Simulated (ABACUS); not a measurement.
## Energy of C along an even scaling of the cell

System: C (Fd-3m, 2 atoms in the cell).
Method: Kohn-Sham DFT of a periodic cell, PBE, PseudoDojo NC SR 0.4.1 PBE standard, no spin polarisation (ABACUS 3.10.1).

The 7 runs differ only in the geometry, by an even scaling of the cell at fixed fractional positions. The structure derives from an entry of the Crystallography Open Database.

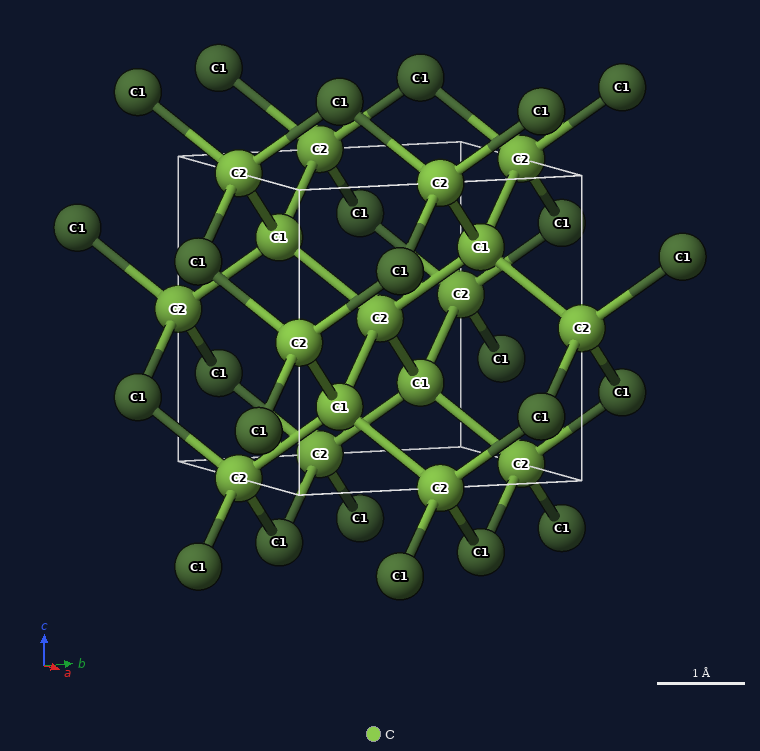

Figure 1. The structure of run 4 (ball-and-stick view of the cell 4 times as large as that of the calculation, set on its symmetry axes, seen slightly off an axis; neighbours outside the cell are drawn fainter; atoms are numbered from 1 in the order of the input).

### The input of run 4
```
INPUT_PARAMETERS
suffix              C
calculation         scf
basis_type          pw
pseudo_dir          ./
symmetry            1
dft_functional      pbe
ecutwfc             82
pseudo_rcut         10
nspin               1
nbands              8
ks_solver           dav
smearing_method     fd
smearing_sigma      0.00367493
scf_thr             1e-08
scf_nmax            100
mixing_type         broyden
mixing_beta         0.7
cal_force           1
cal_stress          1
kpar                4
```

### File STRU of run 4
```
ATOMIC_SPECIES
C 12.0110 C.upf

LATTICE_CONSTANT
1.8897261246

LATTICE_VECTORS
0.0000000000 1.7833700000 1.7833700000
1.7833700000 0.0000000000 1.7833700000
1.7833700000 1.7833700000 0.0000000000

ATOMIC_POSITIONS
Direct

C
0.0
2
0.7500000000 0.7500000000 0.7500000000 1 1 1
0.5000000000 0.5000000000 0.5000000000 1 1 1
```

### File KPT of run 4
```
K_POINTS
0
Gamma
13 13 13 0 0 0
```

Command:
```bash
OMP_NUM_THREADS=1 mpirun -np 4 abacus > log
```

Run 2 differs from it as follows:
```diff
-0.0000000000 1.7833700000 1.7833700000
-1.7833700000 0.0000000000 1.7833700000
-1.7833700000 1.7833700000 0.0000000000
+0.0000000000 1.7592674508 1.7592674508
+1.7592674508 0.0000000000 1.7592674508
+1.7592674508 1.7592674508 0.0000000000
```

### Results, with one run withheld

| run | volume per atom (Å³) | free energy per atom, from the lowest run given (meV) | pressure (GPa) | gap on the mesh (eV) |
| --- | --- | --- | --- | --- |
| 1 | 5.332 | 35.22 | 32.33 | 4.34 |
| 2 | 5.445 | ? | ? | ? |
| 3 | 5.558 | 4.66 | 11.07 | 4.25 |
| 4 | 5.672 | 0.00 | 1.84 | 4.20 |
| 5 | 5.785 | 1.57 | −6.56 | 4.15 |
| 6 | 5.899 | 8.82 | −14.21 | 4.11 |
| 7 | 6.012 | 21.25 | −21.18 | 4.07 |

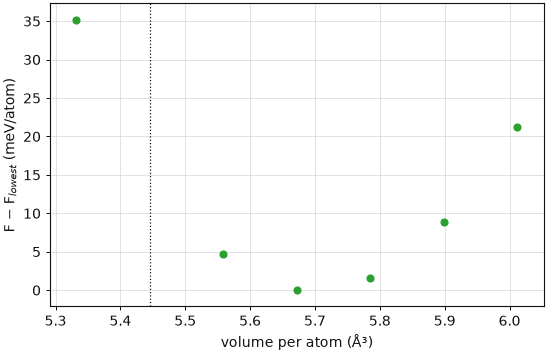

Figure 2. Free energy per atom of the runs given; the dotted line marks run 2.

Fit the runs given and predict run 2.

A cubic polynomial in V^(−2/3) (the Birch–Murnaghan form), fitted to the 6 runs given, misses them by at most 0.03 meV per atom. With x = V^(−2/3) − 0.31331 Å⁻², it reads F = −0.18231 − 48.963 x + 1.7648e+05 x² − 59298 x³ (meV per atom). At run 2 it gives 16.19 meV per atom, and the run itself gives 16.19. The slope of the fit gives a pressure −dF/dV of 21.48 GPa there, and the run prints 21.19 GPa. The two needn't agree exactly: the fit is approximate, and the printed stress is taken on a finite basis. The fit has its minimum at 5.698 Å³ per atom, where V d²F/dV² gives 433 GPa: the bulk modulus at this level, since symmetry fixes the shape and the positions. The gap on the mesh goes, without turning, from 4.34 eV in run 1 to 4.07 eV in run 7; run 2 has 4.29 eV. These are gaps of this functional on this mesh, which can miss the band edges; they aren't the measured gap.

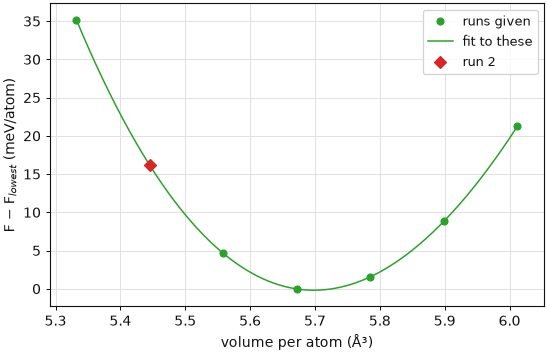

Figure 3. The fit and the withheld run.

### Some lines of the output (run 2)
```
[...]
                          Volume (Bohr^3) = 73.489
                             Volume (A^3) = 10.8899
 E_Fermi        1.1278256838         15.3448556506
 E_Fermi        1.2074113533         16.4276742352
 E_Fermi        1.2263169993         16.6848987444
 E_Fermi        1.2257133679         16.6766859186
 E_Fermi        1.2262311632         16.6837308848
 E_KS(sigma->0) -24.0733689074       -327.5349871960
 E_Fermi        1.2262696748         16.6842548614
 final etot is -327.5349872 eV
 EFERMI = 16.684254861 eV
 TOTAL-PRESSURE: 211.946288 KBAR
 !FINAL_ETOT_IS -327.5349871960164592 eV
```

Timing: 7 timed runs behind this (PBE equation of state; inputs of 2 atoms) needed 4 to 8.1 s of wall time each (median 5.4 s), on 4 MPI ranks of Intel Xeon Platinum 8259CL (Skylake/Cascade Lake). The hosts were shared, so the times are rough.
